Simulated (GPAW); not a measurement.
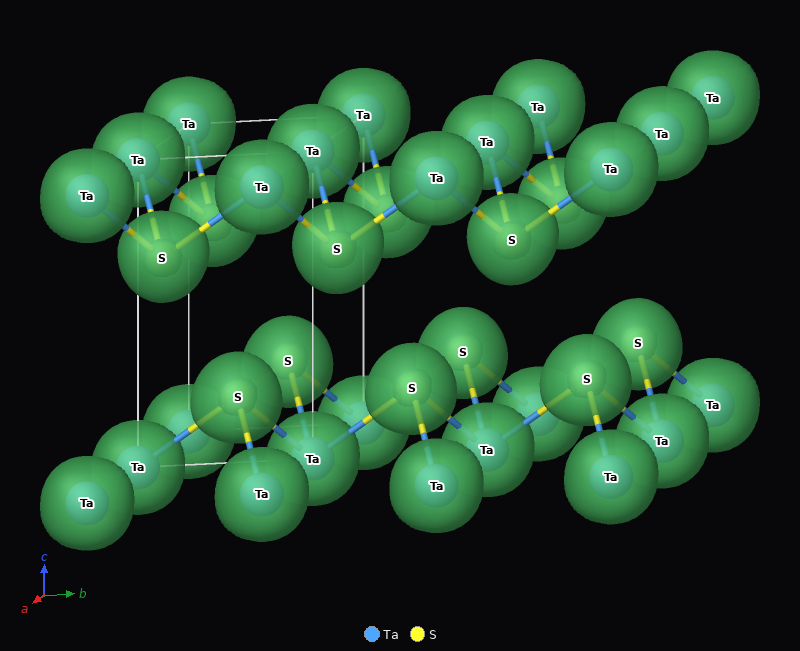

Figure. TaS2. Isosurface of the valence electron density at 0.8 e/Å³ (green), seen slightly off an axis. Sticks mark near contacts.

Space group P-3m1; not relaxed (largest force 1.3 eV/Å); computed pressure about 9 GPa in this cell.

Theory: Kohn-Sham DFT of a periodic cell, PBE, GPAW PAW data sets (gpaw-data 1.2.1) in GPAW 26.7.0.

The density is the valence pseudo-density of a PAW calculation; it isn't the true density close to the nuclei.

Q: What does this surface tell about the bonding?

A: At this value the density breaks into separate islands; it holds about 55 % of the electrons treated as valence. It bridges none of the near contacts. It is pinched off along the shortest Ta–S (2.43 Å) contacts. On the grid the lowest density along these lines, outside the cores, is 0.57 e/Å³ (Ta–S, 2.43 Å).

The PBE single point behind this (3 atoms in its input) needed 41 s of wall time on one thread of Arm Neoverse V1. The host was shared with other jobs, which can slow a run.
